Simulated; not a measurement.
Molecular dynamics of BaTi$_{4}$O$_{9}$ (part 1 of 2)

- system: BaTi$_{4}$O$_{9}$ (28 atoms in the cell)
- method: DFT PBE+U, scalar-relativistic, plane waves, PAW, Ueff = 4 eV on Ti d, no spin polarisation

The structure derives from a Materials Project entry. It belongs to a series of runs on one base structure; here: dynamics (NVT, Langevin thermostat) at 500 K, volume × 1.05. Figures and captions count atoms from 1; the log counts them from 0 in places.

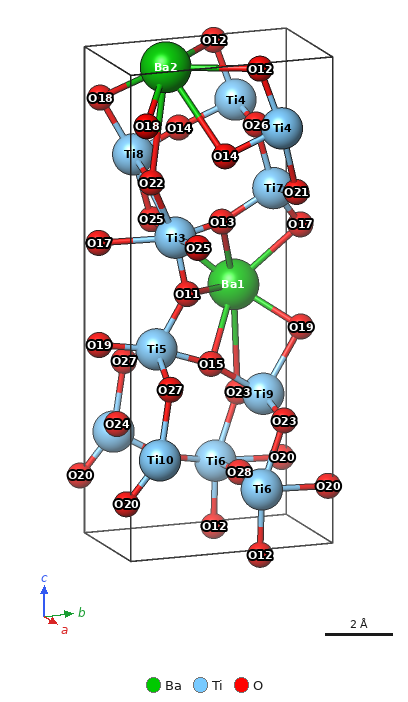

**Figure 1.** The input geometry (ball-and-stick view of the cell of the calculation, set on other vectors, seen slightly off an axis; atoms are numbered from 1 in the order of the input). An atom can appear more than once, as a periodic image.

The input:
```yaml
crystal:
  lattice:
    - [3.8895643939, 0.0, 0.0]
    - [0.0, 15.0486994312, 0.0]
    - [0.0, 0.0, 6.4955220995]
  atoms:
    - { symbol: Ba, position: [-0.0865278842, 0.5112629227, 0.2813253135] }
    - { symbol: Ba, position: [0.4159999294, 0.0182947351, 0.7315378882] }
    - { symbol: Ti, position: [0.5210154961, 0.3777171751, 0.6597615963] }
    - { symbol: Ti, position: [0.0008783063, 0.1375665377, 0.2511699289] }
    - { symbol: Ti, position: [0.5522813575, 0.6059592595, 0.7464156962] }
    - { symbol: Ti, position: [0.0330841796, 0.8787060012, 0.3433116588] }
    - { symbol: Ti, position: [0.5692837192, 0.2974739153, 0.1624083375] }
    - { symbol: Ti, position: [-0.0750420782, 0.2258740119, 0.775516] }
    - { symbol: Ti, position: [0.5688430898, 0.7185702872, 0.2125936146] }
    - { symbol: Ti, position: [-0.0261176698, 0.7956866628, 0.8616588433] }
    - { symbol: O, position: [0.4834675725, 0.4932962494, 0.6110931495] }
    - { symbol: O, position: [0.0616935557, 0.0148005385, 0.3455047581] }
    - { symbol: O, position: [0.5982964019, 0.3587992426, 0.4111976081] }
    - { symbol: O, position: [0.0153136825, 0.1853027392, 0.5296654593] }
    - { symbol: O, position: [0.5187642784, 0.6438976181, 0.4829918639] }
    - { symbol: O, position: [-0.07556858, 0.8516847976, 0.6293465937] }
    - { symbol: O, position: [0.6922227447, 0.3856410089, 0.0004460332] }
    - { symbol: O, position: [0.0139610694, 0.1088110781, 0.9188824881] }
    - { symbol: O, position: [0.5820651158, 0.588237223, 0.0235838508] }
    - { symbol: O, position: [0.0514361986, 0.8849634391, 1.0106046375] }
    - { symbol: O, position: [0.121847722, 0.2793605225, 0.1516730823] }
    - { symbol: O, position: [0.3989002251, 0.251665179, 0.8068126497] }
    - { symbol: O, position: [0.0595905469, 0.7429106918, 0.2272244971] }
    - { symbol: O, position: [0.5575455758, 0.7525121717, 0.9407714188] }
    - { symbol: O, position: [-0.0033788683, 0.3674804472, 0.6685786728] }
    - { symbol: O, position: [0.5493948267, 0.162116542, 0.2531371388] }
    - { symbol: O, position: [0.0076661484, 0.6547100283, 0.8030467127] }
    - { symbol: O, position: [0.4982229347, 0.8701332363, 0.3474125728] }
basis:
  ecutwfc: 420
kpoints:
  mp_grid: { grid: [4, 1, 2], shift: [0.5, 0.0, 0.5] }
hamiltonian:
  xc: pbe
  hubbard: { sites: [{ species: Ti, l: d, u_eff: 4.0 }] }
scf:
  occupations: { method: fermi_dirac, width: 0.0431 }
  lower_state_search: "off"
  convergence: { dr2_threshold: 1.0e-07 }
output:
  forces: true
  stress: true
md:
  timestep: 2.0
  n_steps: 25
  ensemble: nvt_langevin
  temperature: 500.0
  initial_velocities: maxwell_boltzmann
  seed: 96752
  friction: 0.02
```

Hardware: 4 threads of AMD EPYC (Zen 3), 189 GiB of memory available, shared host.

Launch command:
```bash
dft run input.yaml --threads 4 --pin off --max-ram 9216MiB --backend cpu --events-out ev --progress --plain --runs-dir out
```

Output:
```
Warning: md: disabling space-group detection — thermal motion breaks the input geometry's symmetry, so no spatial operation reduces the k-mesh or symmetrises the density; time reversal is kept, so that k and −k are solved as one point where they differ and the mesh holds both, and exact exchange and, on two spinor components, a DFT+U term hold to it where the run has them: on two components no moment then forms, and a state that bears one, which a typed moment (crystal.atoms[].spin; refused beside efield: under a hybrid functional) reaches, can lie lower, under hf by electronvolts; crystal.symmetry.detect: false (a key that needs symmetry detection or time reversal refuses this as the deck is read) with time_reversal: false beside it drops time reversal too
Warning: output.stress: scf.convergence.dr2_threshold = 1e-7 eV (the SCF's general default) is looser than the 2.8e-9 eV advised for a printed stress (1e-10 eV for each atom of the cell: 28). What an SCF threshold leaves in a stress goes as its square root, and in the free energy as the threshold itself, and one threshold admits the most on a small cell: of the crystals measured, under no hybrid functional and no lock of the moments, on runs that ended without the residual-converged pass, on stresses that held no estimate of that error, the worst erred by over 100 MPa in a component at 1e-7 eV an atom and by under 5 at 1e-10. Set scf.convergence.dr2_threshold to 2.8e-9 eV or tighter. The threshold is an SCF's pass mark: one that does not reach it within its budget of iterations ends unconverged, or closes short of it on a stop that the run arms, and scf.convergence.dr2_threshold's page says what that costs each kind of run
Ba: projections on atomic orbitals take those of the free atom [Kr 4d10] 5s2 5p6 6s2, of charge +0.00 (hamiltonian.pseudopotentials.projection_atoms); the dataset's partial waves leave at most 9.7e-6 of an orbital's norm unspanned inside its sphere
Ti: projections on atomic orbitals take those of the free atom [Ne] 3s2 3p6 3d2 4s2, of charge +0.00 (hamiltonian.pseudopotentials.projection_atoms); the dataset's partial waves leave at most 4.1e-7 of an orbital's norm unspanned inside its sphere
O: projections on atomic orbitals take those of the free atom [He] 2s2 2p4, of charge +0.00 (hamiltonian.pseudopotentials.projection_atoms); the dataset's partial waves leave at most 1.9e-8 of an orbital's norm unspanned inside its sphere
Engine: dft, x86_64-unknown-linux-gnu
Pseudopotentials: kind: paw
Pseudopotential: Ba, paw, valence charge 10, recommended cutoff 420 eV (normal), Ba.paw
Pseudopotential: Ti, paw, valence charge 12, recommended cutoff 420 eV (normal), Ti.paw
Pseudopotential: O, paw, valence charge 6, recommended cutoff 420 eV (normal), O.paw
Functional definition: PBE
  parameter kappa = 0.804
  parameter beta = 0.06672455060314922
  exchange = pbe_x(kappa = kappa, mu = beta*pi^2/3)
  correlation = pbe_c(beta = beta)
Crystal: 28 atoms, lattice volume = 380.202 Å³
Basis set: ecut = 420 eV, 7451 PW (Γ), exchange–correlation on 54×216×90 points (8 copies of the dense FFT grid, shifted against one another)
Bands: 140, of which v1, the nominal top of the filled ones, is band 112 counted from 1 (111 counted from 0)
Symmetry: 1 space group operations
k-points: 4 of 8 (time reversal used)
Non-local potential: Ba, projectors of the file, l = 0: 3, l = 1: 2, l = 2: 2, l = 3: 2
Non-local potential: Ti, projectors of the file, l = 0: 3, l = 1: 2, l = 2: 3, l = 3: 1
Non-local potential: O, projectors of the file, l = 0: 2, l = 1: 2, l = 2: 1
PAW form: soft (Blöchl's): semilocal exchange-correlation on the pseudo side does not see the compensation charge
PAW one-centre angular grid: Ba, 194 points (default); XC on 64 Gauss nodes
PAW one-centre angular grid: Ti, 590 points (default); XC on 64 Gauss nodes
PAW one-centre angular grid: O, 110 points (default); XC on 64 Gauss nodes
Initial density: superposition of atomic densities (chi_scale 0.1, normalization cell, long waves of neutral atoms under a Hubbard term (reshape's long-wave potential 0.36 eV rms, cloud 2.81 Å wide))
Initial wavefunctions: pseudopotential atomic-orbital guess
Functional: x = pbe(κ = 0.804, μ = 0.2195149727645171), c = pbe(β = 0.06672455060314922)
SCF iter   1: F=—  HF=-42120.002725 eV  |F-HF|=—  |Δ(HF+E_count)|=         —  Δρ=7.11e-2  dr2=2.71e1  ethr=3.10e-3  ⟨swp⟩=7.5  Hψ=2597  notcnv=0
preconditioner: auto → Resta (q_TF=auto, 2.498 Å⁻¹)  ε∞=5.8  [insulator: Δε(μ)=2.601 eV  Ē_g=10.863 eV  σ=0.043 eV  W_gap=1.00  n_scr=92 (ndim 8)  ℏωp=23.8 eV  f_vac=0.005  D(μ)=0.00/eV (n_scr^D=0)  ε∞_Penn≈5.8]
SCF iter   2: F=—  HF=-42116.313271 eV  |F-HF|=—  |Δ(HF+E_count)|=    3.69e0  Δρ=4.73e-2  dr2=7.84e0  ethr=3.10e-3  ⟨swp⟩=3.0  Hψ=1106  notcnv=0  defer=89
SCF iter   3: F=—  HF=-42115.485194 eV  |F-HF|=—  |Δ(HF+E_count)|=   8.28e-1  Δρ=2.24e-2  dr2=3.16e0  ethr=3.10e-3  ⟨swp⟩=4.5  Hψ=1075  notcnv=0  defer=81
SCF iter   4: F=—  HF=-42115.097962 eV  |F-HF|=—  |Δ(HF+E_count)|=   3.87e-1  Δρ=9.29e-3  dr2=4.52e-1  ethr=1.41e-3  ⟨swp⟩=4.0  Hψ=1093  notcnv=0  defer=70
SCF iter   5: F=—  HF=-42115.071461 eV  |F-HF|=—  |Δ(HF+E_count)|=   2.65e-2  Δρ=4.13e-3  dr2=8.29e-2  ethr=2.02e-4  ⟨swp⟩=3.2  Hψ=835  notcnv=0  defer=67
SCF iter   6: F=—  HF=-42115.091932 eV  |F-HF|=—  |Δ(HF+E_count)|=   2.05e-2  Δρ=1.82e-3  dr2=1.62e-2  ethr=3.70e-5  ⟨swp⟩=2.0  Hψ=781  notcnv=0  defer=67
SCF iter   7: F=—  HF=-42115.100716 eV  |F-HF|=—  |Δ(HF+E_count)|=   8.78e-3  Δρ=1.16e-3  dr2=5.48e-3  ethr=7.25e-6  ⟨swp⟩=2.0  Hψ=820  notcnv=0  defer=67
SCF iter   8: F=—  HF=-42115.102359 eV  |F-HF|=—  |Δ(HF+E_count)|=   1.64e-3  Δρ=4.56e-4  dr2=9.58e-4  ethr=2.45e-6  ⟨swp⟩=2.0  Hψ=936  notcnv=0  defer=67
SCF iter   9: F=—  HF=-42115.103181 eV  |F-HF|=—  |Δ(HF+E_count)|=   8.21e-4  Δρ=2.30e-4  dr2=2.43e-4  ethr=4.28e-7  ⟨swp⟩=2.0  Hψ=798  notcnv=0  defer=67
SCF iter  10: F=—  HF=-42115.103374 eV  |F-HF|=—  |Δ(HF+E_count)|=   1.93e-4  Δρ=1.26e-4  dr2=7.04e-5  ethr=1.08e-7  ⟨swp⟩=2.0  Hψ=745  notcnv=0  defer=67
SCF iter  11: F=—  HF=-42115.103193 eV  |F-HF|=—  |Δ(HF+E_count)|=   1.81e-4  Δρ=6.59e-5  dr2=2.08e-5  ethr=3.14e-8  ⟨swp⟩=2.0  Hψ=812  notcnv=0  defer=67
SCF iter  12: F=—  HF=-42115.103199 eV  |F-HF|=—  |Δ(HF+E_count)|=   6.61e-6  Δρ=2.79e-5  dr2=3.31e-6  ethr=9.30e-9  ⟨swp⟩=2.0  Hψ=812  notcnv=0  defer=67
SCF iter  13: F=—  HF=-42115.103203 eV  |F-HF|=—  |Δ(HF+E_count)|=   3.34e-6  Δρ=1.65e-5  dr2=1.16e-6  ethr=1.48e-9  ⟨swp⟩=2.0  Hψ=745  notcnv=0  defer=67
SCF iter  14: F=—  HF=-42115.103203 eV  |F-HF|=—  |Δ(HF+E_count)|=   1.90e-7  Δρ=7.54e-6  dr2=2.47e-7  ethr=5.20e-10  ⟨swp⟩=2.0  Hψ=832  notcnv=0  defer=67
SCF iter  15: F=-42115.103203 eV  HF=-42115.103203 eV  |F-HF|=1.54e-8  |Δ(HF+E_count)|=   7.15e-8  Δρ=3.86e-6  dr2=6.97e-8  ethr=4.46e-11  ⟨swp⟩=4.8  Hψ=1926  notcnv=0
SCF 1 converged in 15 iterations: F = -42115.103203 eV  dr2 = 6.97e-8
  greatest PAW one-centre occupation: 0.999 electrons in one spin orbital (limit 2), on the Ti atom at site 2 (counted from 0), in its partial waves of l = 0
md step     0: t =     0.00 fs  T =   482.1 K  F+E_penalty+E_count = -42115.10320291 eV  E_kin = 1.745010 eV  P_inst = 3.6288 GPa  (15 SCF iters)
Initial density: handed on by an earlier stage of this run
Initial wavefunctions: those handed on with the density
iter 1 solved again at ethr=9.70e-6 eV; its pass at ethr=3.10e-3 eV (dr2=2.17e-2 eV) is discarded
SCF iter   1: F=—  HF=-42115.358010 eV  |F-HF|=—  |Δ(HF+E_count)|=         —  Δρ=2.69e-3  dr2=2.17e-2  ethr=9.70e-6  ⟨swp⟩=8.2  Hψ=3267  notcnv=0  defer=1
preconditioner: auto → Resta (q_TF=auto, 2.498 Å⁻¹)  ε∞=6.7  [insulator: Δε(μ)=1.233 eV  Ē_g=9.978 eV  σ=0.043 eV  W_gap=1.00  n_scr=92 (ndim 8)  ℏωp=23.8 eV  f_vac=0.077  D(μ)=0.00/eV (n_scr^D=0)  ε∞_Penn≈6.7]
SCF iter   2: F=—  HF=-42115.355184 eV  |F-HF|=—  |Δ(HF+E_count)|=   2.83e-3  Δρ=1.42e-3  dr2=6.01e-3  ethr=9.70e-6  ⟨swp⟩=4.2  Hψ=937  notcnv=0
SCF iter   3: F=—  HF=-42115.354666 eV  |F-HF|=—  |Δ(HF+E_count)|=   5.18e-4  Δρ=7.87e-4  dr2=2.58e-3  ethr=2.68e-6  ⟨swp⟩=2.0  Hψ=833  notcnv=0
SCF iter   4: F=—  HF=-42115.354335 eV  |F-HF|=—  |Δ(HF+E_count)|=   3.31e-4  Δρ=2.26e-4  dr2=2.28e-4  ethr=1.15e-6  ⟨swp⟩=2.0  Hψ=804  notcnv=0
SCF iter   5: F=—  HF=-42115.354307 eV  |F-HF|=—  |Δ(HF+E_count)|=   2.74e-5  Δρ=1.30e-4  dr2=7.42e-5  ethr=1.02e-7  ⟨swp⟩=2.0  Hψ=831  notcnv=0
SCF iter   6: F=—  HF=-42115.354109 eV  |F-HF|=—  |Δ(HF+E_count)|=   1.99e-4  Δρ=5.62e-5  dr2=1.46e-5  ethr=3.31e-8  ⟨swp⟩=2.0  Hψ=816  notcnv=0
SCF iter   7: F=—  HF=-42115.354111 eV  |F-HF|=—  |Δ(HF+E_count)|=   2.54e-6  Δρ=2.78e-5  dr2=3.66e-6  ethr=6.54e-9  ⟨swp⟩=2.0  Hψ=947  notcnv=0
SCF iter   8: F=—  HF=-42115.354112 eV  |F-HF|=—  |Δ(HF+E_count)|=   5.19e-7  Δρ=1.50e-5  dr2=1.04e-6  ethr=1.63e-9  ⟨swp⟩=2.0  Hψ=1008  notcnv=0
SCF iter   9: F=—  HF=-42115.354112 eV  |F-HF|=—  |Δ(HF+E_count)|=   2.16e-7  Δρ=5.70e-6  dr2=1.62e-7  ethr=4.65e-10  ⟨swp⟩=2.0  Hψ=776  notcnv=0
SCF iter  10: F=-42115.354112 eV  HF=-42115.354112 eV  |F-HF|=5.30e-9  |Δ(HF+E_count)|=   8.54e-8  Δρ=3.07e-6  dr2=4.55e-8  ethr=4.46e-11  ⟨swp⟩=4.5  Hψ=1920  notcnv=0
SCF 2 converged in 10 iterations: F = -42115.354112 eV  dr2 = 4.55e-8
md step     1: t =     2.00 fs  T =   565.9 K  F+E_penalty+E_count = -42115.35411201 eV  E_kin = 2.048289 eV  P_inst = 3.5838 GPa  (10 SCF iters)
[... from here on the SCF iterations and repeated set-up lines of each step are left out, up to the last step ...]
SCF 3 converged in 10 iterations: F = -42116.037976 eV  dr2 = 2.88e-8
md step     2: t =     4.00 fs  T =   712.8 K  F+E_penalty+E_count = -42116.03797560 eV  E_kin = 2.579857 eV  P_inst = 3.1083 GPa  (10 SCF iters)
SCF 4 converged in 10 iterations: F = -42116.990365 eV  dr2 = 6.67e-8
md step     3: t =     6.00 fs  T =   943.4 K  F+E_penalty+E_count = -42116.99036494 eV  E_kin = 3.414523 eV  P_inst = 2.4049 GPa  (10 SCF iters)
SCF 5 converged in 10 iterations: F = -42117.970355 eV  dr2 = 5.77e-8
md step     4: t =     8.00 fs  T =  1139.2 K  F+E_penalty+E_count = -42117.97035470 eV  E_kin = 4.123066 eV  P_inst = 1.6543 GPa  (10 SCF iters)
SCF 6 converged in 8 iterations: F = -42118.809224 eV  dr2 = 5.93e-8
md step     5: t =    10.00 fs  T =  1309.6 K  F+E_penalty+E_count = -42118.80922360 eV  E_kin = 4.739876 eV  P_inst = 1.1153 GPa  (8 SCF iters)
SCF 7 converged in 7 iterations: F = -42119.441647 eV  dr2 = 6.88e-8
md step     6: t =    12.00 fs  T =  1372.1 K  F+E_penalty+E_count = -42119.44164662 eV  E_kin = 4.966176 eV  P_inst = 0.7367 GPa  (7 SCF iters)
SCF 8 converged in 8 iterations: F = -42119.850397 eV  dr2 = 3.56e-8
md step     7: t =    14.00 fs  T =  1344.6 K  F+E_penalty+E_count = -42119.85039743 eV  E_kin = 4.866611 eV  P_inst = 0.5299 GPa  (8 SCF iters)
SCF 9 converged in 8 iterations: F = -42120.092246 eV  dr2 = 3.21e-8
md step     8: t =    16.00 fs  T =  1286.8 K  F+E_penalty+E_count = -42120.09224615 eV  E_kin = 4.657188 eV  P_inst = 0.4703 GPa  (8 SCF iters)
SCF 10 converged in 8 iterations: F = -42120.221217 eV  dr2 = 4.12e-8
md step     9: t =    18.00 fs  T =  1323.6 K  F+E_penalty+E_count = -42120.22121709 eV  E_kin = 4.790318 eV  P_inst = 0.6097 GPa  (8 SCF iters)
SCF 11 converged in 10 iterations: F = -42120.291064 eV  dr2 = 9.64e-8
md step    10: t =    20.00 fs  T =  1357.5 K  F+E_penalty+E_count = -42120.29106384 eV  E_kin = 4.913031 eV  P_inst = 0.7644 GPa  (10 SCF iters)
SCF 12 converged in 8 iterations: F = -42120.387128 eV  dr2 = 3.76e-8
md step    11: t =    22.00 fs  T =  1295.5 K  F+E_penalty+E_count = -42120.38712811 eV  E_kin = 4.688688 eV  P_inst = 0.6976 GPa  (8 SCF iters)
SCF 13 converged in 8 iterations: F = -42120.555120 eV  dr2 = 2.45e-8
md step    12: t =    24.00 fs  T =  1305.5 K  F+E_penalty+E_count = -42120.55512049 eV  E_kin = 4.724799 eV  P_inst = 0.4924 GPa  (8 SCF iters)
SCF 14 converged in 8 iterations: F = -42120.764045 eV  dr2 = 2.45e-8
md step    13: t =    26.00 fs  T =  1344.4 K  F+E_penalty+E_count = -42120.76404482 eV  E_kin = 4.865889 eV  P_inst = 0.1011 GPa  (8 SCF iters)
SCF 15 converged in 7 iterations: F = -42120.939718 eV  dr2 = 9.19e-8
md step    14: t =    28.00 fs  T =  1367.8 K  F+E_penalty+E_count = -42120.93971849 eV  E_kin = 4.950430 eV  P_inst = -0.4010 GPa  (7 SCF iters)
SCF 16 converged in 8 iterations: F = -42121.016767 eV  dr2 = 3.36e-8
md step    15: t =    30.00 fs  T =  1318.1 K  F+E_penalty+E_count = -42121.01676699 eV  E_kin = 4.770451 eV  P_inst = -0.9631 GPa  (8 SCF iters)
SCF 17 converged in 8 iterations: F = -42120.980262 eV  dr2 = 3.03e-8
md step    16: t =    32.00 fs  T =  1271.2 K  F+E_penalty+E_count = -42120.98026172 eV  E_kin = 4.600710 eV  P_inst = -1.4593 GPa  (8 SCF iters)
SCF 18 converged in 8 iterations: F = -42120.888660 eV  dr2 = 2.54e-8
md step    17: t =    34.00 fs  T =  1192.4 K  F+E_penalty+E_count = -42120.88866013 eV  E_kin = 4.315613 eV  P_inst = -1.9335 GPa  (8 SCF iters)
SCF 19 converged in 8 iterations: F = -42120.797378 eV  dr2 = 2.93e-8
md step    18: t =    36.00 fs  T =  1136.1 K  F+E_penalty+E_count = -42120.79737795 eV  E_kin = 4.111757 eV  P_inst = -2.2787 GPa  (8 SCF iters)
SCF 20 converged in 8 iterations: F = -42120.741342 eV  dr2 = 2.38e-8
md step    19: t =    38.00 fs  T =  1073.3 K  F+E_penalty+E_count = -42120.74134212 eV  E_kin = 3.884753 eV  P_inst = -2.5402 GPa  (8 SCF iters)
SCF 21 converged in 10 iterations: F = -42120.742105 eV  dr2 = 5.69e-8
md step    20: t =    40.00 fs  T =  1002.7 K  F+E_penalty+E_count = -42120.74210515 eV  E_kin = 3.628952 eV  P_inst = -2.7628 GPa  (10 SCF iters)
SCF 22 converged in 8 iterations: F = -42120.795695 eV  dr2 = 2.99e-8
md step    21: t =    42.00 fs  T =   961.8 K  F+E_penalty+E_count = -42120.79569519 eV  E_kin = 3.481132 eV  P_inst = -2.9181 GPa  (8 SCF iters)
SCF 23 converged in 8 iterations: F = -42120.878208 eV  dr2 = 2.96e-8
```

Run time: the PBE+U dynamics run behind this (28 atoms in its input) took 9.5 min of wall time on 4 threads of AMD EPYC (Zen 3). The machine was shared, so the time is rough. The program was a development build.
